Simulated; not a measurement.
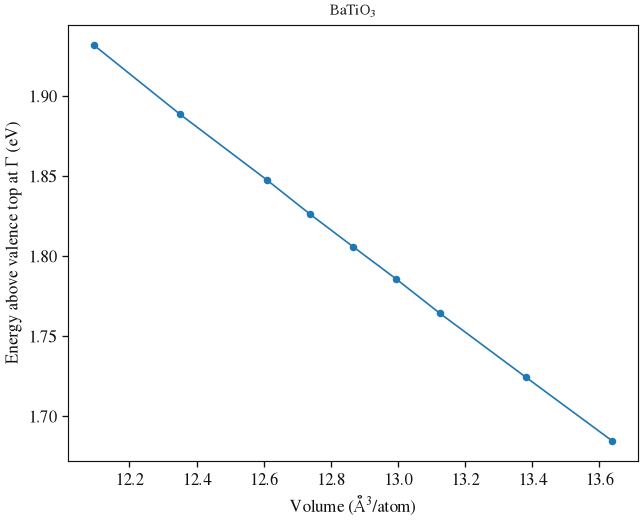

Lowest conduction level at Γ, counted from the valence-band top at T. In reduced coordinates of the cell that was run, T is (−0.5, −0.5, −0.5).

System: BaTiO₃, space group Amm2, 5 atoms in the primitive cell. The cell is scaled at fixed shape and fractional positions. At 12.87 Å³/atom, a = 3.98 Å, b = 4.02 Å, c = 4.02 Å, α = 89.82°, β = 90.00°, γ = 90.00°. Level of theory: PBEsol, all-electron LAPW, no spin polarisation, no spin-orbit coupling, 8×8×8 k mesh, Fermi-Dirac smearing of 0.05 eV.

Q: How does this level move from 12.09 Å³/atom to 13.64 Å³/atom?

A: Γ falls by 0.25 eV.

Q: What is the deformation potential dE/d ln V?

A: A straight line against ln V has a slope of −2.1 eV at Γ.

The values:
| volume | Γ (eV) | pressure (GPa) |
| --- | --- | --- |
| 12.09 Å³/atom | 1.93 | 7.1 |
| 12.35 Å³/atom | 1.89 | 2.8 |
| 12.61 Å³/atom | 1.85 | −1.0 |
| 12.74 Å³/atom | 1.83 | −2.7 |
| 12.87 Å³/atom | 1.81 | −4.3 |
| 13.00 Å³/atom | 1.79 | −5.9 |
| 13.12 Å³/atom | 1.76 | −7.3 |
| 13.38 Å³/atom | 1.72 | −10.0 |
| 13.64 Å³/atom | 1.68 | −12.4 |

LDA, GGA and most meta-GGA functionals understate gaps.

Run times: 9 timed runs behind this (inputs of 5 atoms) took 97 s to 2.6 min of wall time each (median 2.3 min), on 2 threads of Arm Neoverse V2 or Intel Xeon Platinum 8488C (Sapphire Rapids). The hosts were shared with other jobs. The program was a development build.
